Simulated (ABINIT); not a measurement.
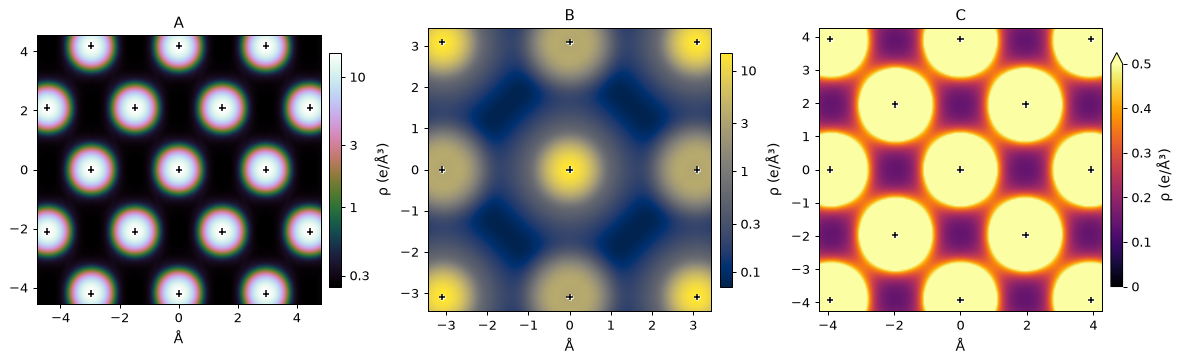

The valence charge density (pseudo) of 3 systems, each on a plane through atoms (crosses mark nuclei in the plane).

These are results of ABINIT, Kohn-Sham DFT of a periodic cell, HCTH407, JTH PAW PBE v2.0, not measurements.

System 1: Cr, the (101) plane of the conventional cell. Space group Im-3m; a cell that goes back to a database of computed crystals (as listed there, or changed since), not necessarily the ambient phase; computed pressure about −31 GPa in this cell; spin-polarised.

System 2: Pt, the (010) plane of the conventional cell. Space group Fm-3m; computed pressure about 4 GPa in this cell.

System 3: YSb, the (100) plane of the conventional cell. Space group Fm-3m.

```
Sb Y
1.0
     6.19000    0.00000    0.00000
     0.00000    6.19000    0.00000
     0.00000    0.00000    6.19000
Sb Y
4 4
Direct
  0.00000 0.00000 0.00000
  0.50000 0.50000 0.00000
  0.50000 0.00000 0.50000
  0.00000 0.50000 0.50000
  0.50000 0.00000 0.00000
  0.00000 0.50000 0.00000
  0.00000 0.00000 0.50000
  0.50000 0.50000 0.50000
```

Question: Match each panel to its system.

Answer: Panel A is system 1, Cr: the plane holds Cr. Cr–Cr (2.57 Å): ρ at the midpoint is about 0.31 e/Å³. Panel B is system 3, YSb: the plane holds Sb and Y. Y–Sb (3.10 Å): ρ at the midpoint is about 0.22 e/Å³. Panel C is system 2, Pt: the plane holds Pt. Pt–Pt (2.77 Å): the density is about 0.35 e/Å³ at the midpoint.

Run times: 3 timed runs behind this (HCTH407 band structure) took 29 to 89 s of wall time each, on one thread of Arm Neoverse V1. Launch command: `abinit run.abi > log 2>&1`. The hosts were shared with other jobs.
